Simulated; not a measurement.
# Ti$_{3}$Al: a changed input and its effect

System: Ti$_{3}$Al (Fm-3m, 4 atoms in the cell, total charge −0.1).
Method of run 1: DFT PBE, scalar-relativistic, plane waves, PAW, spin-polarised.

The structure derives from a Materials Project entry. Text and figures count atoms from 1; the logs count them from 0 in places.

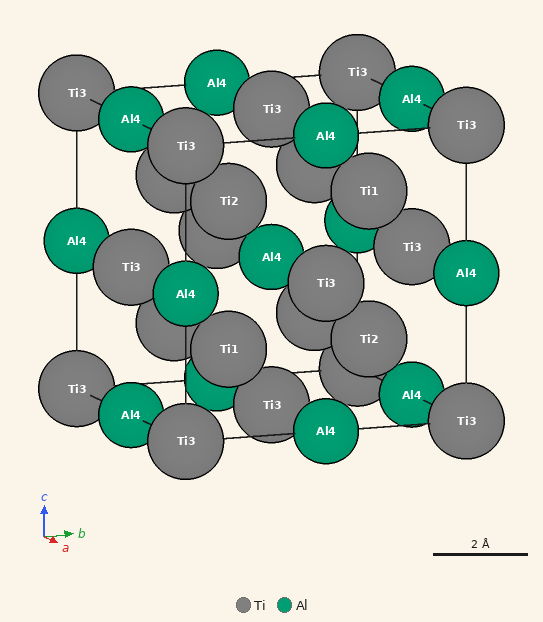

Fig. 1: The structure (spheres-only view of the cell 4 times as large as that of the calculation, set on its symmetry axes, seen slightly off an axis; atoms are numbered from 1 in the order of the input).

**The input, run 1**
```yaml
crystal:
  lattice:
    - [0.0, 3.231781, 3.231781]
    - [3.231781, 0.0, 3.231781]
    - [3.231781, 3.231781, 0.0]
  atoms:
    - { symbol: Ti, position: [0.75, 0.75, 0.75], spin: 0.23 }
    - { symbol: Ti, position: [0.25, 0.25, 0.25], spin: 0.23 }
    - { symbol: Ti, position: [0.0, 0.0, 0.0], spin: 1.03 }
    - { symbol: Al, position: [0.5, 0.5, 0.5], spin: -0.03 }
magnetization:
  spin_polarized: true
total_charge: -0.1
basis:
  ecutwfc: 420
  fft_grid_basis: typed
kpoints:
  mp_grid: { grid: [10, 10, 10] }
hamiltonian:
  xc: pbe
scf:
  occupations: { method: gaussian, width: 0.05 }
output:
  forces: true
  stress: true
  eigenvalues: true
  bader: true
  write_density: true
  volumetric_format: npy
  populations: true
```

Launched with:
```bash
dft run input.yaml --threads 2 --pin off --max-ram 5120MiB --backend cpu --events-out ev --progress --plain --runs-dir out
```

Hardware: 2 threads of Intel Xeon (Sapphire Rapids), 16 GiB of memory available, shared host.

**Output, shortened to warnings, some set-up lines, iterations and results (run 1)**
```
Basis set: ecut = 420 eV, 1363 PW (Γ), exchange–correlation on 64×64×64 points (8 copies of the dense FFT grid, shifted against one another)
Symmetry: 48 space group operations
k-points: 47 of 1000
Initial density: superposition of atomic densities (chi_scale 0.1, normalization cell)
[...]
SCF iter   1: F=—  HF=-8035.345177 eV  |F-HF|=—  |Δ(HF+E_count)|=         —  Δρ=3.87e-2 (↑3.87e-2 ↓2.07e-2)  dr2=2.22e0  dr2_m=1.28e-1  M=0.898 μB ∫|m|=0.946 μB  β_m=0.30  …
SCF iter   2: F=—  HF=-8035.275295 eV  |F-HF|=—  |Δ(HF+E_count)|=   6.99e-2  Δρ=2.17e-2 (↑2.17e-2 ↓1.24e-2)  dr2=7.47e-1  dr2_m=3.76e-2  M=1.089 μB ∫|m|=1.135 μB  β_m=0.48  …
SCF iter   3: F=—  HF=-8035.762629 eV  |F-HF|=—  |Δ(HF+E_count)|=   4.87e-1  Δρ=7.15e-3 (↑7.15e-3 ↓5.27e-3)  dr2=6.13e-2  dr2_m=1.05e-2  M=1.445 μB ∫|m|=1.492 μB  β_m=0.74  …
SCF iter   4: F=—  HF=-8035.946329 eV  |F-HF|=—  |Δ(HF+E_count)|=   1.84e-1  Δρ=3.14e-3 (↑3.14e-3 ↓2.93e-3)  dr2=3.96e-3  dr2_m=5.04e-3  M=1.727 μB ∫|m|=1.787 μB  β_m=0.87  …
SCF iter   5: F=—  HF=-8035.949819 eV  |F-HF|=—  |Δ(HF+E_count)|=   3.49e-3  Δρ=1.09e-3 (↑1.09e-3 ↓7.23e-4)  dr2=2.29e-4  dr2_m=4.38e-4  M=1.874 μB ∫|m|=1.955 μB  β_m=0.93  …
SCF iter   6: F=—  HF=-8035.949888 eV  |F-HF|=—  |Δ(HF+E_count)|=   6.95e-5  Δρ=4.03e-4 (↑3.97e-4 ↓4.03e-4)  dr2=5.24e-4  dr2_m=1.11e-5  M=1.897 μB ∫|m|=1.983 μB  β_m=0.82  …
SCF iter   7: F=—  HF=-8035.949964 eV  |F-HF|=—  |Δ(HF+E_count)|=   7.57e-5  Δρ=3.97e-4 (↑3.97e-4 ↓2.01e-4)  dr2=1.04e-4  dr2_m=4.27e-5  M=1.902 μB ∫|m|=1.991 μB  β_m=0.89  …
SCF iter   8: F=—  HF=-8035.950040 eV  |F-HF|=—  |Δ(HF+E_count)|=   7.58e-5  Δρ=1.77e-4 (↑1.77e-4 ↓4.30e-5)  dr2=2.85e-5  dr2_m=5.44e-6  M=1.910 μB ∫|m|=2.000 μB  β_m=0.94  …
SCF iter   9: F=—  HF=-8035.950050 eV  |F-HF|=—  |Δ(HF+E_count)|=   9.99e-6  Δρ=3.48e-5 (↑3.48e-5 ↓3.14e-5)  dr2=6.43e-8  dr2_m=6.61e-7  M=1.912 μB ∫|m|=2.002 μB  β_m=0.97  …
SCF iter  10: F=—  HF=-8035.950050 eV  |F-HF|=—  |Δ(HF+E_count)|=   6.49e-7  Δρ=6.74e-6 (↑6.74e-6 ↓4.90e-6)  dr2=2.44e-8  dr2_m=1.61e-8  M=1.914 μB ∫|m|=2.005 μB  β_m=0.99  …
SCF iter  11: F=-8035.950050 eV  HF=-8035.950050 eV  |F-HF|=4.32e-8  |Δ(HF+E_count)|=   1.92e-8  Δρ=3.17e-6 (↑3.16e-6 ↓3.17e-6)  dr2=4.65e-8  dr2_m=2.81e-10  M=1.914 μB …
SCF 1 converged in 11 iterations: F = -8035.950050 eV  dr2 = 4.65e-8
SCF converged after 11 iterations
Magnetization: 1.9143 μB (20.5071 up, 18.5929 down)
Absolute magnetization: 2.0153 μB (∫|ρ↑−ρ↓|, with the PAW one-centre terms)
Spin contamination: 0.0988 ħ² per cell (⟨S²⟩ above its minimum at these occupations)
Per-site moments (μB) at R_I (Å): [(0.23139510869903032, 1.1545068337554991), (0.23139510869903046, 1.1545068337554991), (1.028740481360353, 1.1545068337554991), (-0.028549752471088215, 1.1545068337554991)]
Free energy (F): -8035.950050 eV
Harris-Foulkes:  -8035.950050 eV  (|F-HF|=4.32e-8)
Internal energy: -8035.944097 eV  (E = F + TS)
E sigma→0 (E₀):  -8035.947074 eV
Entropy (-TS):   -0.005953 eV (-1.488 meV/atom)
Fermi energy:    11.969227 eV
--- Per-component energies (eV) ---
  E_band       = -489.607119
  E_kinetic    = 843.256830
  E_local      = -2822.086112  (includes V_loc(G=0)·N_el)
  E_nonlocal   = 36.848946
  E_hartree    = 1183.830651
  E_xc         = -333.571568
  E_vxc        = -396.654712  (∫ρ·V_xc dr)
  E_paw        = -3611.827325  (= ΣΔE_a)
  E_vpaw       = -518.633336  (= ΣTr[D̂ρ^β])
  E_aug_tail   = 0.000374  (compensation charges beyond the density's cutoff)
  E_ewald      = -3332.395894
  E_smearing   = -0.005953  (= −TS)
  E_closure    = -0.000000  (closes the sum)
  E_deformation_potential = -2.109216  (in the stress; not in F)
  Σ components = -8035.950050   (vs F -8035.950050, Δ=0.00e0)
--- Forces (eV/Å), atoms counted from 1 ---
  atom   1  Ti     0.00000000     0.00000000     0.00000000
  atom   2  Ti     0.00000000    -0.00000000     0.00000000
  atom   3  Ti    -0.00000000     0.00000000    -0.00000000
  atom   4  Al     0.00000000     0.00000000     0.00000000
  max |Σ_I F_I| component: 4.63e-17 eV/Å
--- Stress (GPa, compression-positive) ---
       -1.847740       0.000000       0.000000
        0.000000      -1.847740       0.000000
        0.000000      -0.000000      -1.847740
  P = ⅓ Tr σ = -1.8477 GPa (-18.477 kbar)
--- Löwdin populations: 4 sites ---
  site symbol       q [e]    m [muB]
     0     Ti     11.5689     0.2668
     1     Ti     11.5689     0.2668
     2     Ti     11.7273     1.3250
     3     Al      3.9096    -0.0268
  spilling = 0.008323 (of n_electrons = 39.100000)
--- Bader charges: 4 sites ---
  site symbol  charge [e]  shift [e]    m [muB]
     0     Ti      0.4513     0.0006     0.3190
     1     Ti      0.4513     0.0006     0.3190
     2     Ti      0.1827     0.0003     1.2639
     3     Al     -1.1853     0.0009     0.0124
  estimated error of the sums over rays = 4.6e-4 e
```

For run 2 the input was changed thus:
```diff
-    - { symbol: Ti, position: [0.25, 0.25, 0.25], spin: 0.23 }
+    - { symbol: Ti, position: [0.2551913885, 0.2560600975, 0.2368779491], spin: 0.23 }
-total_charge: -0.1
```

What does this change do to the results?

The total energies belong to different systems, so their difference says nothing on which is more stable or more accurate. The pressure goes from −1.85 to −0.15 GPa. The largest force goes from 0.000 to 0.310 eV/Å. A charged cell is computed with a uniform neutralising background, so its energy and pressure depend on the cell and aren't those of a real crystal. The SCF takes 12 iterations against 11. The irreducible k-points go from 47 to 504. On the same kind of shared host run 2 took about 5.7 times as long.

**Output, shortened to warnings, some set-up lines, iterations and results (run 2)**
```
Basis set: ecut = 420 eV, 1363 PW (Γ), exchange–correlation on 64×64×64 points (8 copies of the dense FFT grid, shifted against one another)
Symmetry: 1 space group operations
k-points: 504 of 1000 (time reversal used)
Initial density: superposition of atomic densities (chi_scale 0.1, normalization cell)
[...]
SCF iter   1: F=—  HF=-8036.377157 eV  |F-HF|=—  |Δ(HF+E_count)|=         —  Δρ=3.44e-2 (↑3.44e-2 ↓1.83e-2)  dr2=1.68e0  dr2_m=1.16e-1  M=0.929 μB ∫|m|=0.977 μB  β_m=0.30  …
SCF iter   2: F=—  HF=-8036.452749 eV  |F-HF|=—  |Δ(HF+E_count)|=   7.56e-2  Δρ=1.97e-2 (↑1.97e-2 ↓1.14e-2)  dr2=5.94e-1  dr2_m=3.53e-2  M=1.113 μB ∫|m|=1.157 μB  β_m=0.49  …
SCF iter   3: F=—  HF=-8036.987223 eV  |F-HF|=—  |Δ(HF+E_count)|=   5.34e-1  Δρ=7.09e-3 (↑7.09e-3 ↓5.10e-3)  dr2=6.19e-2  dr2_m=1.08e-2  M=1.480 μB ∫|m|=1.523 μB  β_m=0.74  …
SCF iter   4: F=—  HF=-8037.133961 eV  |F-HF|=—  |Δ(HF+E_count)|=   1.47e-1  Δρ=2.86e-3 (↑2.73e-3 ↓2.86e-3)  dr2=4.13e-3  dr2_m=4.04e-3  M=1.759 μB ∫|m|=1.815 μB  β_m=0.87  …
SCF iter   5: F=—  HF=-8037.136960 eV  |F-HF|=—  |Δ(HF+E_count)|=   3.00e-3  Δρ=2.34e-3 (↑2.34e-3 ↓8.64e-4)  dr2=3.33e-3  dr2_m=1.22e-3  M=1.872 μB ∫|m|=1.949 μB  β_m=0.82  …
SCF iter   6: F=—  HF=-8037.137838 eV  |F-HF|=—  |Δ(HF+E_count)|=   8.78e-4  Δρ=5.29e-4 (↑2.97e-4 ↓5.29e-4)  dr2=5.83e-4  dr2_m=2.72e-5  M=1.898 μB ∫|m|=1.979 μB  β_m=0.85  …
SCF iter   7: F=—  HF=-8037.138084 eV  |F-HF|=—  |Δ(HF+E_count)|=   2.46e-4  Δρ=2.49e-4 (↑2.49e-4 ↓2.28e-4)  dr2=1.12e-5  dr2_m=3.36e-5  M=1.902 μB ∫|m|=1.987 μB  β_m=0.92  …
SCF iter   8: F=—  HF=-8037.138111 eV  |F-HF|=—  |Δ(HF+E_count)|=   2.64e-5  Δρ=1.37e-4 (↑1.37e-4 ↓4.94e-5)  dr2=1.11e-5  dr2_m=4.75e-6  M=1.909 μB ∫|m|=1.997 μB  β_m=0.96  …
SCF iter   9: F=—  HF=-8037.138112 eV  |F-HF|=—  |Δ(HF+E_count)|=   1.40e-6  Δρ=2.30e-5 (↑2.24e-5 ↓2.30e-5)  dr2=1.50e-7  dr2_m=2.78e-7  M=1.911 μB ∫|m|=1.999 μB  β_m=0.97  …
SCF iter  10: F=—  HF=-8037.138113 eV  |F-HF|=—  |Δ(HF+E_count)|=   3.31e-7  Δρ=6.56e-6 (↑5.78e-6 ↓6.56e-6)  dr2=6.41e-8  dr2_m=1.21e-8  M=1.912 μB ∫|m|=2.000 μB  β_m=0.99  …
SCF iter  11: F=—  HF=-8037.138113 eV  |F-HF|=—  |Δ(HF+E_count)|=   3.08e-8  Δρ=2.06e-6 (↑2.06e-6 ↓1.30e-6)  dr2=7.30e-9  dr2_m=6.85e-10  M=1.913 μB ∫|m|=2.001 μB  β_m=0.99  …
SCF iter  12: F=-8037.138113 eV  HF=-8037.138113 eV  |F-HF|=7.05e-9  |Δ(HF+E_count)|=   3.31e-9  Δρ=1.49e-6 (↑1.49e-6 ↓1.09e-6)  dr2=7.48e-9  dr2_m=7.72e-11  M=1.913 μB …
SCF 1 converged in 12 iterations: F = -8037.138113 eV  dr2 = 7.48e-9
SCF converged after 12 iterations
Magnetization: 1.9127 μB (20.4564 up, 18.5436 down)
Absolute magnetization: 2.0100 μB (∫|ρ↑−ρ↓|, with the PAW one-centre terms)
Spin contamination: 0.1009 ħ² per cell (⟨S²⟩ above its minimum at these occupations)
Per-site moments (μB) at R_I (Å): [(0.23191959096999076, 1.1545068337554991), (0.22343484817291143, 1.1343151638613167), (1.0209171386543316, 1.1453259950922676), (-0.027441241004230836, 1.1343151638613167)]
Free energy (F): -8037.138113 eV
Harris-Foulkes:  -8037.138113 eV  (|F-HF|=7.05e-9)
Internal energy: -8037.132500 eV  (E = F + TS)
E sigma→0 (E₀):  -8037.135307 eV
Entropy (-TS):   -0.005612 eV (-1.403 meV/atom)
Fermi energy:    11.943506 eV
--- Per-component energies (eV) ---
  E_band       = -491.237475
  E_kinetic    = 841.549142
  E_local      = -2822.316934  (includes V_loc(G=0)·N_el)
  E_nonlocal   = 36.452325
  E_hartree    = 1183.313574
  E_xc         = -332.608922
  E_vxc        = -395.390888  (∫ρ·V_xc dr)
  E_paw        = -3611.482214  (= ΣΔE_a)
  E_vpaw       = -518.158375  (= ΣTr[D̂ρ^β])
  E_aug_tail   = 0.000376  (compensation charges beyond the density's cutoff)
  E_ewald      = -3332.039847
  E_smearing   = -0.005612  (= −TS)
  E_closure    = 0.000000  (closes the sum)
  Σ components = -8037.138113   (vs F -8037.138113, Δ=0.00e0)
--- Forces (eV/Å), atoms counted from 1 ---
  atom   1  Ti    -0.01401543    -0.01548349     0.02143303
  atom   2  Ti     0.14360942     0.16000479    -0.22350675
  atom   3  Ti    -0.04680918    -0.05296432     0.07612337
  atom   4  Al    -0.08278685    -0.09155906     0.12595306
  max |Σ_I F_I| component: 2.72e-6 eV/Å
--- Stress (GPa, compression-positive) ---
       -0.148353       0.298524      -0.226355
        0.298524      -0.147723      -0.208736
       -0.226355      -0.208736      -0.145049
  P = ⅓ Tr σ = -0.1470 GPa (-1.470 kbar)
--- Löwdin populations: 4 sites ---
  site symbol       q [e]    m [muB]
     0     Ti     11.5458     0.2677
     1     Ti     11.5470     0.2648
     2     Ti     11.7061     1.3278
     3     Al      3.8868    -0.0272
  spilling = 0.008058 (of n_electrons = 39.000000)
--- Bader charges: 4 sites ---
  site symbol  charge [e]  shift [e]    m [muB]
     0     Ti      0.4786     0.0005     0.3194
     1     Ti      0.4736     0.0006     0.3176
     2     Ti      0.2059     0.0003     1.2631
     3     Al     -1.1582     0.0009     0.0126
  estimated error of the sums over rays = 7.0e-4 e
```

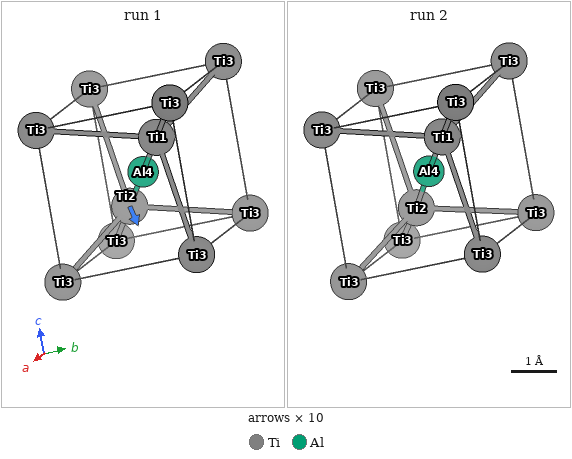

Fig. 2: The two input geometries at one scale (ball-and-stick view of the cell of the calculation, seen slightly off an axis). The blue arrows on the first give the shifts of the atoms relative to the cell, magnified 10 times. Ti2 moves most: 0.050 Å. Al stays in place. The lattice vectors keep their values. Among the contacts that change: Ti2–Ti3 2.799 → 2.848 Å, Ti2–Al4 2.799 → 2.750 Å.

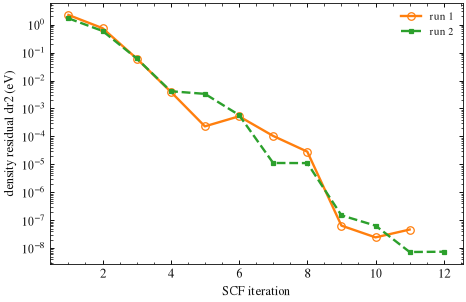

Fig. 3: Convergence of the two runs: density residual dr2 against the SCF iteration. Run 1 takes 11 iterations in all, and run 2 takes 12.

**The two runs side by side**

```tsv
quantity	run 1	run 2
outcome	converged	converged
free energy per atom (eV)	−2008.9875	−2009.2845
energy per atom, smearing taken to zero (eV)	−2008.9868	−2009.2838
gap on the mesh (eV)	0.00	0.00
net moment of the cell (μB)	1.91	1.91
absolute moment of the cell (μB)	2.02	2.01
pressure (GPa)	−1.85	−0.15
largest force (eV/Å)	0.000	0.310
SCF iterations	11	12
irreducible k-points	47	504
plane waves at Γ	1363	1363
wall time (shared host)	22 s	2.1 min
```
